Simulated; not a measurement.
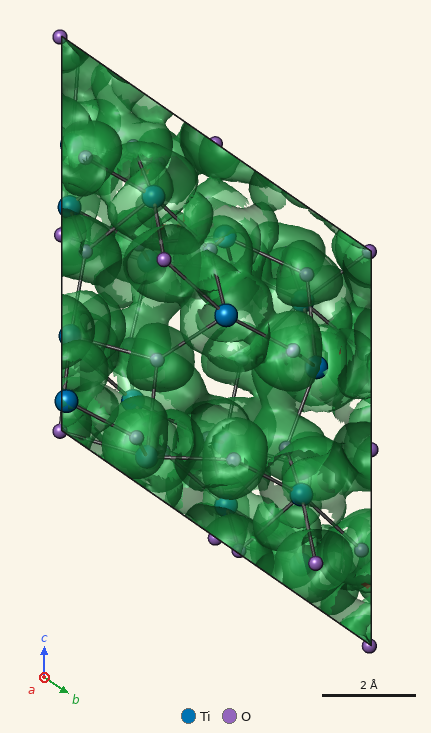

The picture shows: An oxygen vacancy in TiO2 (48-site supercell, charge +1 at the neutral defect's positions). Change of density from the neutral defect, for each electron removed, positive where density is lost: green surfaces at +0.002 and red ones at −0.002 1/Å³, in the supercell (defect at the centre) seen along the a axis (the regions close to the nuclei are left out). Cores are masked to 1.0 Å (Ti) and 0.6 Å (O).

Host space group Pbcn; k mesh 2×2×2, Gaussian smearing of 0.05 eV; spin-polarised; the charge is compensated by a uniform background, with no correction for the cell's size. Periodic copies of the defect are only 8.7 Å apart, so its states may overlap. The defect started at one place with small seeded moments; other sites and spin states weren't tried.

The calculation used DFT PBE, scalar-relativistic, plane waves, PAW.

Core electrons are frozen (PAW), so the fields are smoothed inside the atomic spheres.

Q: Where does the charge come from or go?

A: The map is the change of the whole density, so it holds the host's screening as well as the carrier: under 10 % of it stands above the even share that like atoms far from the site hold, and about 30 % lies on the 15 atoms within 3.1 Å of the site, out of 47. Shares are sums over atomic cells sized by the Bader volumes. The moment goes from 2.0 to 0.9 μB; a value that isn't whole means levels partly filled under the smearing. The moment changes by about one μB, so the electron removed is of one spin; this alone doesn't say whether it belongs to the defect or to a host band. The neutral cell has no gap at its Fermi level: its highest electrons sit in a partly filled band, so moments needn't be whole; PBE's narrow gaps, its spreading of carriers and the small cell can add to this.

Run times: 6.2 min (charged defect), 18 s (perfect supercell) and 6.5 min (neutral defect), on 4 threads of Arm Neoverse N1, with other jobs on the host.
